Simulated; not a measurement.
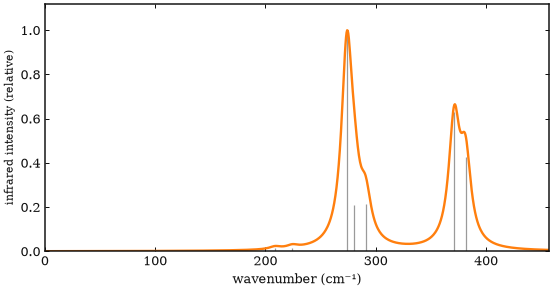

The picture above shows the infrared spectrum of the zone-centre phonons for P₂Ru, space group Pnnm (No. 58). Lines are broadened by Lorentzians of 12 cm⁻¹ full width; the spectrum is scaled to its strongest line. These are zero-field (TO) frequencies; inactive modes don't show.

Starting cell:
```
CELL_PARAMETERS angstrom
5.10360 0.00000 0.00000
0.00000 5.86877 0.00000
0.00000 0.00000 2.86156
ATOMIC_POSITIONS crystal
P 0.33745 0.87180 0.50000
P 0.66255 0.12820 0.50000
P 0.16255 0.37180 0.00000
P 0.83745 0.62820 0.00000
Ru 0.50000 0.50000 0.50000
Ru 0.00000 0.00000 0.00000
```

Computed with an electronic-structure code: perturbation theory at the zone centre of a relaxed insulator, optical modes (intensities summed over a level), dielectric tensors and Born charges, a negative frequency is imaginary, spin-unpolarised plane waves. Level: PBEsol.

```tsv
setting	value
periodic directions	3
potentials	PAW
wave cutoff	420 eV
k mesh	4×4×8
```

Which are the strongest infrared lines?

Answer. The strongest infrared line is at 273.9 cm⁻¹, followed by 371.2 (63 % of it), 381.4 (42 % of it) and 290.9 (21 % of it).

Keep in mind: response not fully shown to be converged on the k mesh.

Time and hardware: the PBEsol phonon run behind this took 1.9 min on 4 threads of Arm Neoverse V1, with a peak memory of 1.3 GiB. The command was `dft run input.yaml --threads 4 --pin off --max-ram 5529MiB --backend cpu --events-out ev --progress --plain --runs-dir out`. The host was shared, so the time is rough. The program was a development build.
